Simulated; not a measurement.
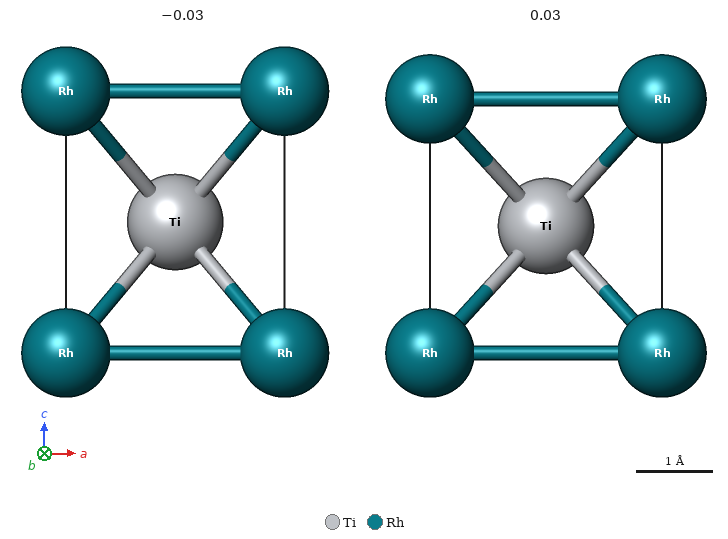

Crystalline TiRh (set up in P4/mmm), under uniaxial strain along a (b, c relaxed, atoms fixed by symmetry), with energies (extrapolated to zero smearing) counted from the relaxed crystal, which is the row at zero. The picture shows the first and the last member. The picture is a ball-and-stick view of the cell of the calculation, seen along the b axis.

Computed with an electronic-structure code: DFT PBE, scalar-relativistic, plane waves, PAW. Set-up: plane-wave cutoff 420 eV; k-point mesh 14 × 14 × 12; occupations gaussian; smearing width 0.1 eV; no spin polarisation; force threshold 0.008 eV/Å.

```tsv
strain	energy (meV/atom)	a (Å)	b (Å)	c (Å)
−0.03	7.23	2.877	2.993	3.447
−0.02	2.93	2.907	2.986	3.433
−0.01	?	?	?	?
0.0	0.00	2.966	2.966	3.407
0.01	0.54	2.996	2.957	3.391
0.02	1.72	3.025	2.952	3.369
0.03	3.33	3.055	2.949	3.344
```

**One row is withheld. What does the calculation give there?**

A parabola through three neighbouring rows (−0.03, −0.02, 0.0) gives, with Lagrange weights, (−0.3333)(7.23) + (1.0000)(2.93) + (0.3333)(0.00) = 0.52 meV/atom. The calculation gives 0.67 meV/atom (a = 2.936 Å, b = 2.976 Å, c = 3.420 Å). The estimate is 0.15 meV/atom too low. From the first member to the last: Ti–Ti 2.877 → 3.055 Å, Rh–Rh 2.877 → 3.055 Å, Rh–Rh 2.993 → 2.949 Å.

The whole series:

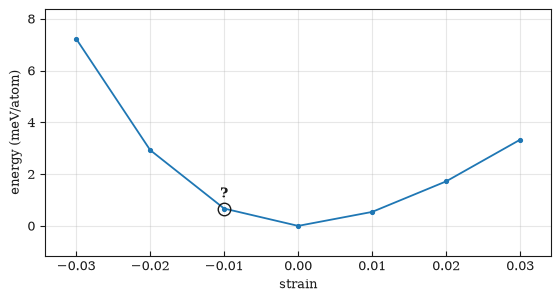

Wall times with 2 atoms in the input, where recorded: PBE single point, 5.9 s; PBE cell relaxation (6 runs), 98 s to 2.2 min each. They ran on one thread (processor not recorded). Each time covers all that its run computed. The program was a development build.
